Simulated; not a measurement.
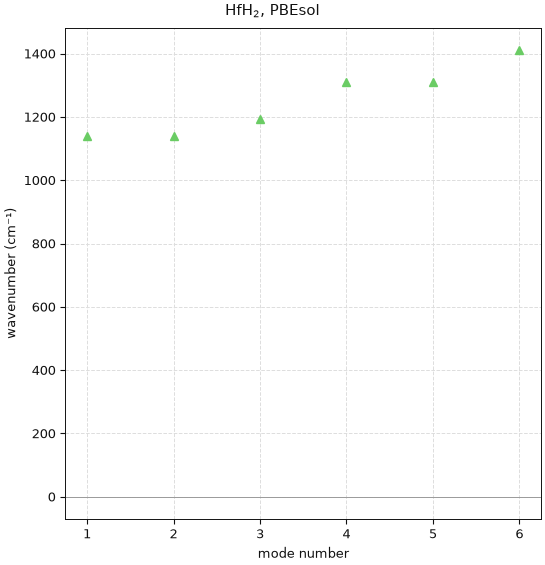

Plotted: zone-centre optical phonon frequencies (the three acoustic modes are left out) for HfH₂, space group I4/mmm (No. 139).

The given structure:
```
Hf H
1.0
    -1.71384    1.71384    2.08897
     1.71384   -1.71384    2.08897
     1.71384    1.71384   -2.08897
Hf H
1 2
Cartesian
  0.0000 0.0000 0.0000
  0.0000 1.7138 1.0445
  1.7138 0.0000 1.0445
```

Method: harmonic phonon frequencies at the zone centre with atoms at rest in the given cell, without the long-range term of polar modes, the three translations left out, imaginary frequencies are negative; plane waves with PAW datasets, Γ-centred k mesh. Level: PBEsol, no spin polarisation.

wave cutoff 420 eV; k mesh 18×18×18; occupations Fermi–Dirac; smearing width 0.15 eV; pressure 6 GPa; phonon method linear response.

This calculation gives: highest mode 1411.9 cm⁻¹ and lowest optical mode 1141.3 cm⁻¹.

Now the cell is expanded by 3.8 % in volume, to 8.49 Å³/atom, with shape and atoms relaxed (pressure 0 GPa against 6). The second calculation uses k mesh 16×16×16. What happens?

The highest mode falls from 1411.9 to 1364.1 cm⁻¹ (−3.4 %) and the lowest optical mode falls from 1141.3 to 1080.7 cm⁻¹ (−5.3 %). The shift of the highest mode amounts to a Grüneisen parameter of 0.93.

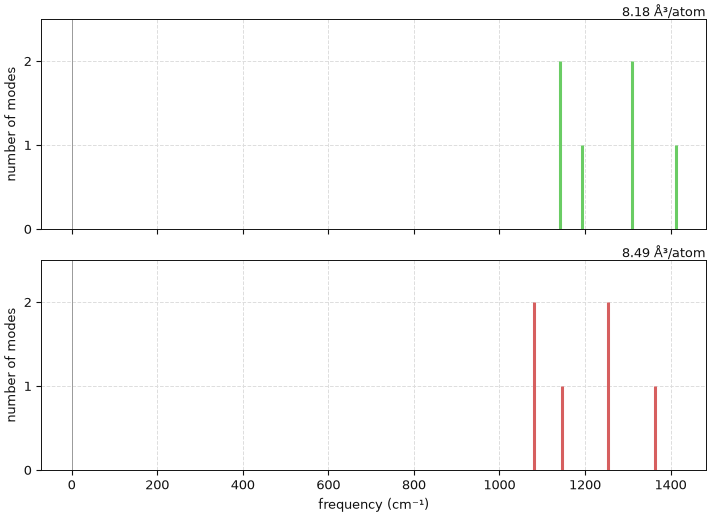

The two results together.

For both, limits of the calculation: metal sensitive to the k mesh.

Timing: of two timed runs behind this (PBEsol phonon), the shorter needed 64 s of wall time and the longer 3 min, on one thread of AMD EPYC 7R43 (Zen 3) or Intel Xeon 6975P-C (Granite Rapids). Launch command: `dft run input.yaml --threads 1 --pin off --max-ram 3072MiB --backend cpu --events-out ev --progress --plain --runs-dir out`. The hosts were shared with other jobs. The program was a development build.
